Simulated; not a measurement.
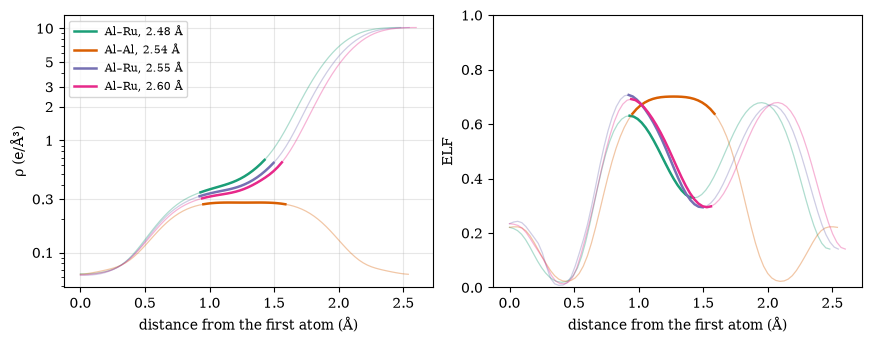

Figure 1: Al₆Ru. Valence charge density (pseudo) and electron localisation function along straight lines between neighbouring atoms. Thin, pale parts lie inside the atomic spheres.

Space group Cmcm; a cell that goes back to a database of computed crystals (as listed there, or changed since), not necessarily the ambient phase; computed without spin polarisation.

The calculation used an electronic-structure code, DFT LDA, scalar-relativistic, plane waves, PAW.

Core electrons are frozen (PAW), and the valence fields are smoothed inside the atomic spheres.

The calculation's input:

```
crystal:
  lattice:
    - [3.6956231015, -3.2428685029, 0.0]
    - [3.6956231015, 3.2428685029, 0.0]
    - [0.0, 0.0, 8.8803122409]
  atoms:
    - { symbol: Al, position: [0.3195523527, 0.3195523527, 0.0] }
    - { symbol: Al, position: [0.6804476473, 0.6804476473, 0.5] }
    - { symbol: Al, position: [0.6804476473, 0.6804476473, 0.0] }
    - { symbol: Al, position: [0.3195523527, 0.3195523527, 0.5] }
    - { symbol: Al, position: [0.8574993083, 0.1425006917, 0.098645999] }
    - { symbol: Al, position: [0.1425006917, 0.8574993083, 0.598645999] }
    - { symbol: Al, position: [0.8574993083, 0.1425006917, 0.401354001] }
    - { symbol: Al, position: [0.1425006917, 0.8574993083, 0.901354001] }
    - { symbol: Al, position: [0.0216547779, 0.6179914694, 0.25] }
    - { symbol: Al, position: [0.9783452221, 0.3820085306, 0.75] }
    - { symbol: Al, position: [0.3820085306, 0.9783452221, 0.25] }
    - { symbol: Al, position: [0.6179914694, 0.0216547779, 0.75] }
    - { symbol: Ru, position: [0.5357903967, 0.4642096033, 0.25] }
    - { symbol: Ru, position: [0.4642096033, 0.5357903967, 0.75] }
basis:
  ecutwfc: 420
kpoints:
  mp_grid: { grid: [8, 8, 4] }
hamiltonian:
  xc: lda
scf:
  occupations: { method: fermi_dirac, width: 0.15 }
output:
  forces: true
  stress: true
  eigenvalues: true
  write_density: true
  write_potential: true
  elf: true
  volumetric_format: npy
relax:
  adjacent_minimum: "off"
  f_tol: 0.001
  max_steps: 60
  cell: { stress_tol: 0.01 }
```

Command:

```sh
dft run input.yaml --threads 4 --pin off --max-ram 12288MiB --backend cpu --events-out ev --progress --plain --runs-dir out
```

Below, planes, directions and counts refer to the conventional cell (a = 7.40 Å, b = 6.48 Å, c = 8.88 Å, α = 90.00°, β = 90.00°, γ = 90.00°).

The fields are those of the run's last geometry, not of the input's.

**Compare the contacts.**

Al–Ru (2.48 Å): ρ at the midpoint is about 0.46 e/Å³; the ELF is about 0.45 at the midpoint.
Al–Al (2.54 Å): the density is about 0.28 e/Å³ at the midpoint; the ELF peaks at about 0.70 between the atoms.
Al–Ru (2.55 Å): ρ at the midpoint is about 0.41 e/Å³; the ELF is about 0.45 at the midpoint.
Al–Ru (2.60 Å): ρ at the midpoint is about 0.38 e/Å³; the ELF is about 0.45 at the midpoint.

Run time: the LDA cell relaxation behind this (14 atoms in its input) took 1.8 min of wall time on 4 threads of Intel Xeon at 2.5 GHz (Skylake/Cascade Lake), with a peak memory of 0.93 GiB. The host was shared, so the time is rough. The program was a development build.
